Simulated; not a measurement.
Here is a crystal structure:

```cif
data_structure
_symmetry_space_group_name_H-M 'P 1'
_symmetry_Int_Tables_number 1
_cell_length_a 10.4417
_cell_length_b 10.4417
_cell_length_c 10.4417
_cell_angle_alpha 90.000
_cell_angle_beta 90.000
_cell_angle_gamma 90.000
_cell_volume 1138.46
loop_
_atom_site_label
_atom_site_type_symbol
_atom_site_fract_x
_atom_site_fract_y
_atom_site_fract_z
_atom_site_occupancy
Rb1 Rb 0.25000 0.75000 0.75000 1
Rb2 Rb 0.25000 0.25000 0.75000 1
Sn1 Sn 0.00000 0.00000 0.00000 1
Cl1 Cl 0.23686 0.00000 0.00000 1
Cl2 Cl 0.50000 0.73686 0.00000 1
Cl3 Cl 0.76314 0.00000 0.00000 1
Cl4 Cl 0.50000 0.26314 0.00000 1
Cl5 Cl 0.50000 0.00000 0.73686 1
Cl6 Cl 0.00000 0.00000 0.76314 1
Rb3 Rb 0.25000 0.25000 0.25000 1
Rb4 Rb 0.25000 0.75000 0.25000 1
Sn2 Sn 0.00000 0.50000 0.50000 1
Cl7 Cl 0.23686 0.50000 0.50000 1
Cl8 Cl 0.50000 0.23686 0.50000 1
Cl9 Cl 0.76314 0.50000 0.50000 1
Cl10 Cl 0.50000 0.76314 0.50000 1
Cl11 Cl 0.50000 0.50000 0.23686 1
Cl12 Cl 0.00000 0.50000 0.26314 1
Rb5 Rb 0.75000 0.75000 0.25000 1
Rb6 Rb 0.75000 0.25000 0.25000 1
Sn3 Sn 0.50000 0.00000 0.50000 1
Cl13 Cl 0.73686 0.00000 0.50000 1
Cl14 Cl 0.00000 0.73686 0.50000 1
Cl15 Cl 0.26314 0.00000 0.50000 1
Cl16 Cl 0.00000 0.26314 0.50000 1
Cl17 Cl 0.00000 0.00000 0.23686 1
Cl18 Cl 0.50000 0.00000 0.26314 1
Rb7 Rb 0.75000 0.25000 0.75000 1
Rb8 Rb 0.75000 0.75000 0.75000 1
Sn4 Sn 0.50000 0.50000 0.00000 1
Cl19 Cl 0.73686 0.50000 0.00000 1
Cl20 Cl 0.00000 0.23686 0.00000 1
Cl21 Cl 0.26314 0.50000 0.00000 1
Cl22 Cl 0.00000 0.76314 0.00000 1
Cl23 Cl 0.00000 0.50000 0.73686 1
Cl24 Cl 0.50000 0.50000 0.76314 1
```

Question: What would you see if this were drawn?

Answer: The stoichiometry is Rb$_{2}$SnCl$_{6}$. It is face-centred cubic, space group Fm-3m (No. 225). It has 36 atoms to the cell (8 Rb, 4 Sn, 24 Cl). The polyhedra are SnCl6 octahedra; they share no atoms with one another. Rb bonds to twelve Cl in a cuboctahedral arrangement at 3.69 Å. Sn is surrounded by six Cl in an octahedral arrangement at 2.47 Å. The neighbours of Cl are four Rb and one Sn in a distorted square pyramidal arrangement (3.69 Å to Rb, 2.47 Å to Sn). With all bonds counted the structure is a three-dimensional framework. Leaving out the bonds to Rb, what remains is separate SnCl6 groups.

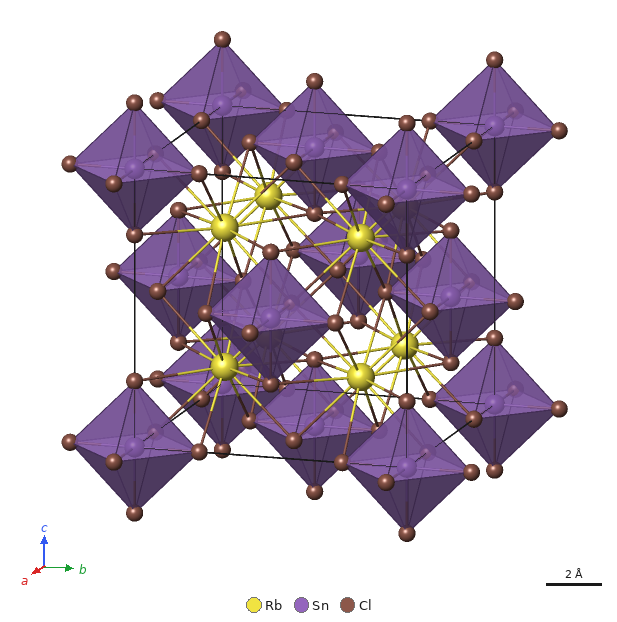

We look at a polyhedral model of the crystal slightly off an axis. Lines trace the edges of the conventional unit cell. A few atoms beyond the faces are included.

The initial geometry was a structure as deposited in the Crystallography Open Database. Atoms and cell were optimised with the program, DFT, PBE, plane waves, PAW.

Time and hardware: the PBE relaxation behind this (9 atoms in its input) took 9.1 s (wall time) on 2 threads of AMD EPYC 7R13 (Zen 3), with a peak memory of 0.61 GiB. Command: `dft run input.yaml --threads 2 --pin off --max-ram 20275MiB --backend cpu --events-out ev --progress --plain --runs-dir out`. The host was shared, so the time is rough. The program was a development build.
